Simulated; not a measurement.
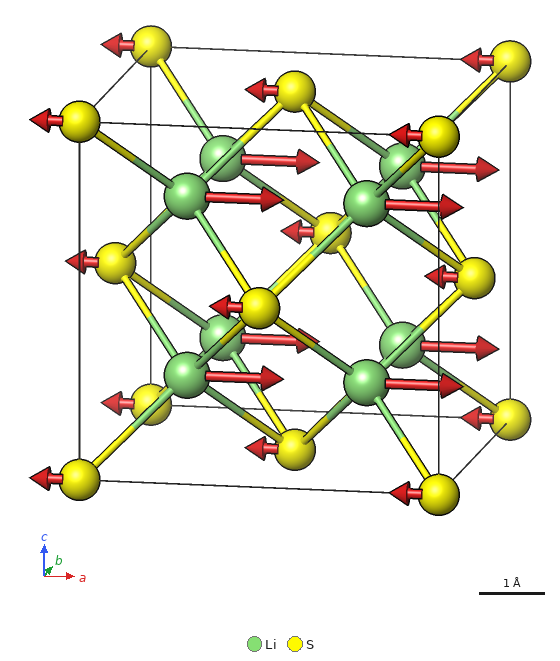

The lowest optical mode of solid Li₂S, space group Fm-3m (No. 225), at the zone centre. The red arrows are the displacements of the atoms (eigenvector over the root of the mass), of arbitrary overall length and sign. Style: ball-and-stick. Shown: the conventional cell (4 times the calculation's cell), slightly off an axis. Lengths and directions refer to the drawn axes.

All numbers below come from DFT PBEsol, scalar-relativistic, plane waves, PAW. (plane-wave cutoff 420 eV; k-point mesh 8 × 8 × 8; occupations fixed; no spin polarisation)

Frequencies are those without the non-analytic (LO–TO) term.

### Is this crystal at a minimum with respect to the drawn distortion?

Yes: this softest mode has a real frequency, and so have all others here. That speaks for this wave vector alone: the rest of the zone isn't judged here. This is the T₁u mode (triply degenerate; one member of the set is drawn) at 335 cm⁻¹, the lowest optical level, infrared-active by symmetry. The Li sublattice moves against the S sublattice, along a; the kinetic energy is shared as Li 70 %, S 30 %. Its infrared intensity is 25 (D/Å)²/amu for the set. The value is the transverse one; the longitudinal partner lies at 459 cm⁻¹.

The PBEsol phonon run behind this took 40 s of wall time on one thread of AMD EPYC 9R45 (Zen 5), with a peak memory of 0.63 GiB. Launch command: `dft run input.yaml --threads 1 --pin off --max-ram 4096MiB --backend cpu --events-out ev --progress --plain --runs-dir out`. The host was shared with other jobs. The program was a development build.
